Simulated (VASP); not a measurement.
```
CELL_PARAMETERS angstrom
4.01000 0.00000 0.00000
-2.00500 3.47276 0.00000
0.00000 0.00000 5.20100
ATOMIC_POSITIONS crystal
Pt 0.00000 0.00000 0.00000
Te 0.66667 0.33333 0.75000
Te 0.33333 0.66667 0.25000
```

Space group P-3m1; not relaxed (largest force 0.8 eV/Å); computed pressure about 8 GPa in this cell.

These are results of Kohn-Sham DFT of a periodic cell, PBE, VASP PAW PBE potentials, gw, light (VASP), not measurements.

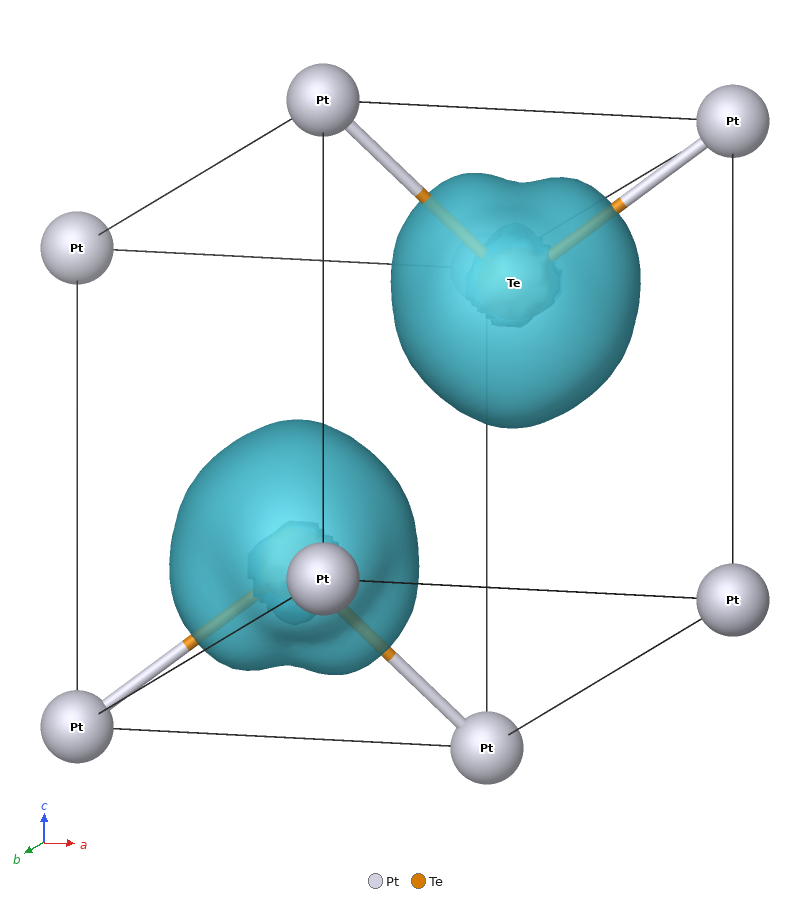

Te2Pt. Isosurface of the ELF at 0.7 (cyan), seen at an oblique angle. Only the valence region is drawn (cores and ρ < 0.01 e/Å³ removed). Sticks mark near contacts.

In a PAW calculation such maps are meaningful between the atoms, not at the nuclei.

Where are the electrons localised?

The ELF exceeds this value in two regions wrapped around Te (the valence shell of each), counted in one cell of 3 atoms. Any copies at cell faces, edges or corners count once.

Values along some short contacts:
Te–Pt (2.66 Å): the ELF is about 0.60 at the midpoint.

Cost: the PBE single point behind this (3 atoms in its input) took 16 s of wall time on one MPI rank of Intel Xeon Platinum 8488C (Sapphire Rapids). Command: `mpirun -np 1 vasp_std > vasp.out`. The host was shared, so the time is rough.
